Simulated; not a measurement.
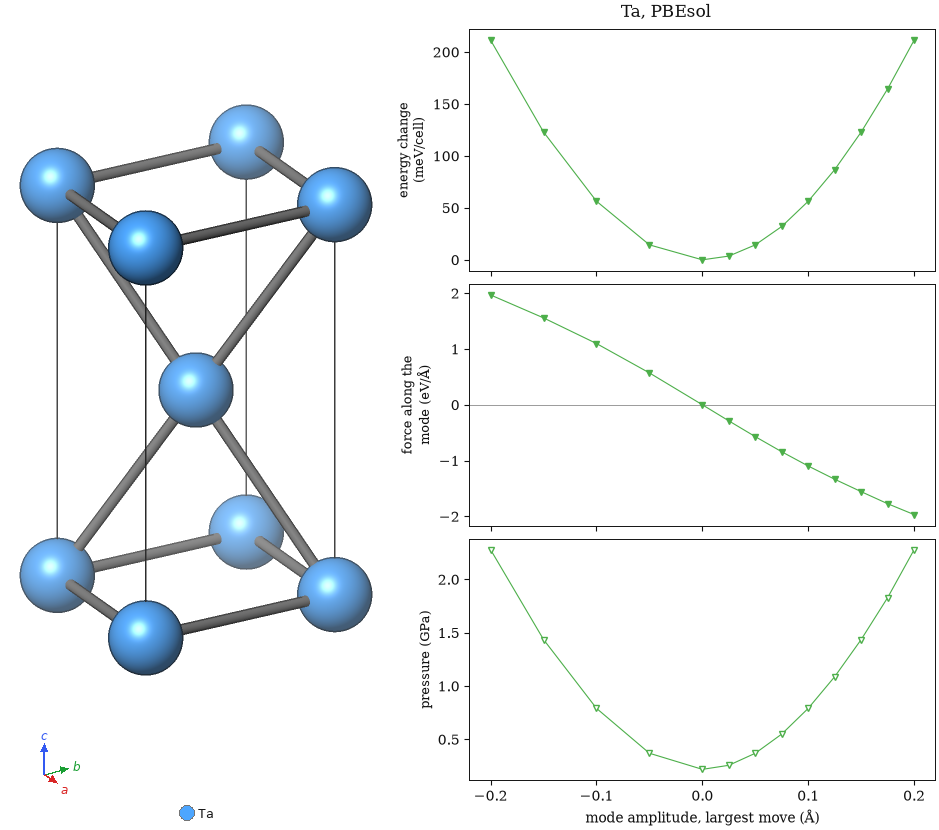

Figure. Energy change, force along the mode and pressure against mode amplitude for Ta, space group Im-3m (No. 229). The cell is drawn beside the plot.

The points at mode amplitude −0.15, −0.05, 0.1 and 0.2 follow from computed ones by symmetry.

The energy rises on both sides of the starting structure, which is therefore the lowest of these points. The energy change is 211.4 meV/cell at mode amplitude −0.200 Å and 211.4 meV/cell at 0.200 Å; the lowest computed point is at mode amplitude 0.000 Å (0.0 meV/cell), and no other minimum shows. The force along the mode falls from 1.97 eV/Å at mode amplitude −0.200 Å to −1.97 eV/Å at 0.200 Å, and changes sign near 0.000 Å. The pressure goes from 2.278 GPa at mode amplitude −0.200 Å to 2.278 GPa at 0.200 Å, not monotonically, with a low of 0.219 GPa at 0.000 Å. The harmonic force constant k (E = k x²/2 near the start) is 11.6 eV/Å².

Calculation: a normal mode of the cell frozen into a crystal at growing amplitude, by plane-wave density functional theory with PAW datasets, free energies less that of the undisturbed cell, pressure positive in compression; scalar-relativistic. Level: PBEsol, no spin polarisation.

- wave cutoff: 420 eV
- k mesh: 22×22×14
- occupations: Gaussian
- smearing width: 0.15 eV
- k shift: (0, 0, 0) (mesh steps)
- start: relaxed

Structure:
```
CELL_PARAMETERS angstrom
-1.64026 1.64026 1.64026
1.64026 -1.64026 1.64026
3.28052 3.28052 0.00000
ATOMIC_POSITIONS crystal
Ta 0.00000 0.00000 0.00000
Ta 0.50000 0.50000 0.50000
```

Displacement pattern for amplitude 1 (x, y, z for each atom, in the order of the cell):
| atom | x | y | z |
| --- | --- | --- | --- |
| Ta1 | −0.71 | 0.71 | 0.00 |
| Ta2 | 0.71 | −0.71 | 0.00 |

Timing: 9 of the runs behind this (PBEsol single point; inputs of 2 atoms) needed 12 to 18 s of wall time each (median 13 s), on 2 threads of Arm Neoverse V2. Launch command: `dft run input.yaml --threads 2 --pin off --max-ram 5120MiB --backend cpu --events-out ev --progress --plain --runs-dir out`. The hosts were shared, so the times are rough. The program was a development build.
